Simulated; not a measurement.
Consider Si.

Input file:

```
crystal:
  lattice:
    - [1.3195974358, -2.2856098043, 0.0]
    - [0.0, 0.0, -4.5531575356]
    - [8.1815041016, 4.1140976477, 0.0]
  atoms:
    - { symbol: Si, position: [0.3333333333, 0.75, 0.8333333333] }
    - { symbol: Si, position: [-0.0166666667, 0.75, 0.0833333333] }
    - { symbol: Si, position: [0.4333333333, 0.75, 0.3333333333] }
    - { symbol: Si, position: [-0.1166666667, 0.75, 0.5833333333] }
    - { symbol: Si, position: [-0.1833333333, 0.25, 0.9166666667] }
    - { symbol: Si, position: [0.4666666667, 0.25, 0.1666666667] }
    - { symbol: Si, position: [-0.0833333333, 0.25, 0.4166666667] }
    - { symbol: Si, position: [0.3666666667, 0.25, 0.6666666667] }
basis:
  ecutwfc: 500
kpoints:
  mp_grid: { grid: [22, 13, 7] }
hamiltonian:
  xc: r2scan
scf:
  occupations: { method: gaussian, width: 0.15 }
output:
  forces: true
  stress: true
  eigenvalues: true
  write_density: true
  write_potential: true
  elf: true
  volumetric_format: npy
```

Launched as:

```sh
dft run input.yaml --threads 2 --pin off --max-ram 5120MiB --backend cpu --events-out ev --progress --plain --runs-dir out
```

Below, planes, directions and counts refer to the conventional cell (a = 2.64 Å, b = 4.55 Å, c = 9.16 Å, α = 90.00°, β = 93.30°, γ = 90.00°).

Space group P2₁/m; a cell that goes back to a database of computed crystals (as listed there, or changed since), not necessarily the ambient phase; not relaxed (largest force 0.5 eV/Å).

These are results of DFT r2SCAN, scalar-relativistic, plane waves, PAW, not measurements.

### What can the converged valence pseudo-density and electron localisation function tell about the bonding?

Si–Si (2.42 Å): ρ is about 0.46 e/Å³ halfway; the ELF peaks at about 0.80 between the atoms.

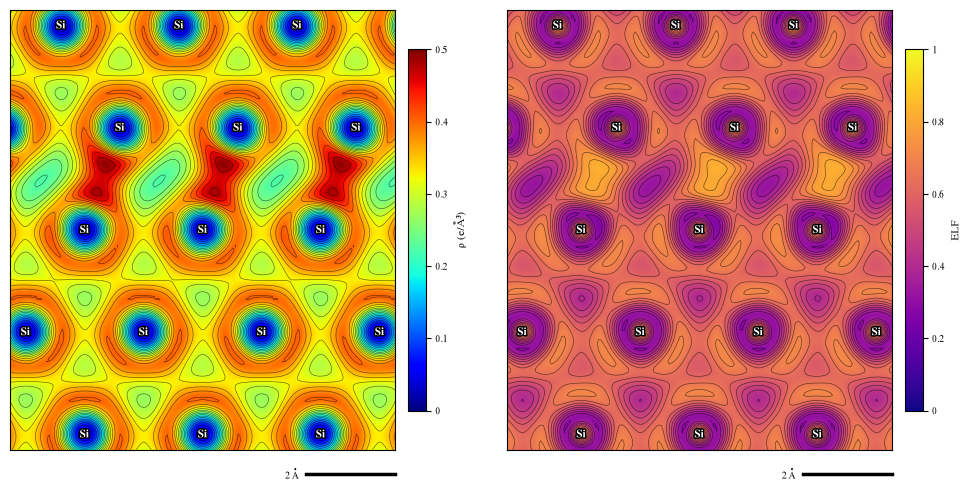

Computed valence pseudo-density and electron localisation function on the (010) plane of the conventional cell, in this order. 

Run time: the r2SCAN single point behind this (8 atoms in its input) took 53 s on 2 threads of Intel Xeon 6975P-C (Granite Rapids), with a peak memory of 1.6 GiB. The host was shared, and the program was a development build.
